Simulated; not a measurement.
Take the following structure.

```cif
data_structure
_symmetry_space_group_name_H-M 'P 1'
_symmetry_Int_Tables_number 1
_cell_length_a 3.1776
_cell_length_b 3.1776
_cell_length_c 5.2143
_cell_angle_alpha 90.000
_cell_angle_beta 90.000
_cell_angle_gamma 118.905
_cell_volume 46.09
loop_
_atom_site_label
_atom_site_type_symbol
_atom_site_fract_x
_atom_site_fract_y
_atom_site_fract_z
_atom_site_occupancy
Ga1 Ga 0.66540 0.33081 0.50070 1
N1 N 0.66695 0.32927 0.12430 1
Ga2 Ga 0.33081 0.66540 0.00070 1
N2 N 0.32927 0.66695 0.62430 1
```

> Describe what this structure looks like.

The material is GaN. Strictly the space group is Cmc2_1 (No. 36, within 0.01 Å). It is a distorted form of a primitive hexagonal structure, space group P6_3mc (No. 186) within 0.25 Å: wurtzite. Content of the cell: 2 Ga, 2 N (Z = 2). Ga is linked to four N in a tetrahedral arrangement at 1.95 to 1.96 Å. Each N atom is coordinated by four Ga in a tetrahedral arrangement at 1.95 to 1.96 Å. The bonds build a three-dimensional framework.

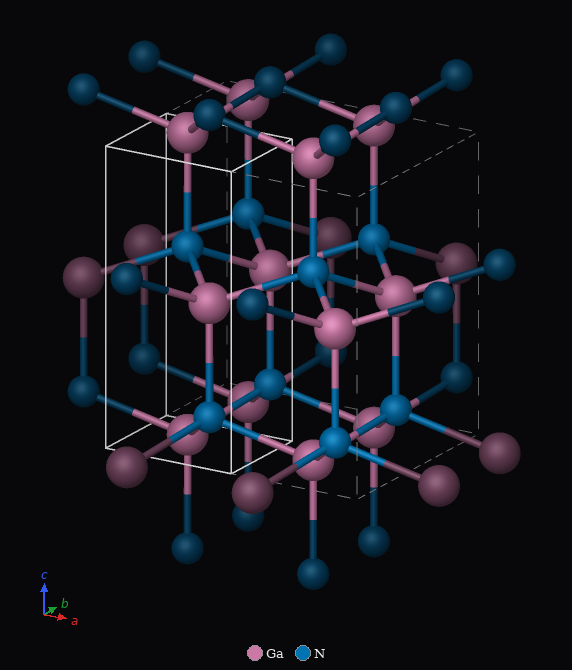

Shown here is a ball-and-stick view of the crystal, taken slightly off an axis. Shown are 2×2×1 repeats of the unit cell, one of them outlined in solid lines. Atoms just outside the outline that bond to atoms inside are added, in fainter colours. Colours: gallium pink, nitrogen blue.

The cell started as a measured structure from the Crystallography Open Database. The cell was then strained or its atoms displaced on purpose. An electronic-structure calculation with the program was run on it.

Cost: the PBEsol single point behind this (4 atoms in its input) took 6.7 s on 4 threads of AMD EPYC 7R43 (Zen 3), with a peak memory of 0.5 GiB. Command: `dft run input.yaml --threads 4 --pin off --max-ram 10240MiB --backend cpu --events-out ev --progress --plain --runs-dir out`. The host was shared, and the program was a development build.
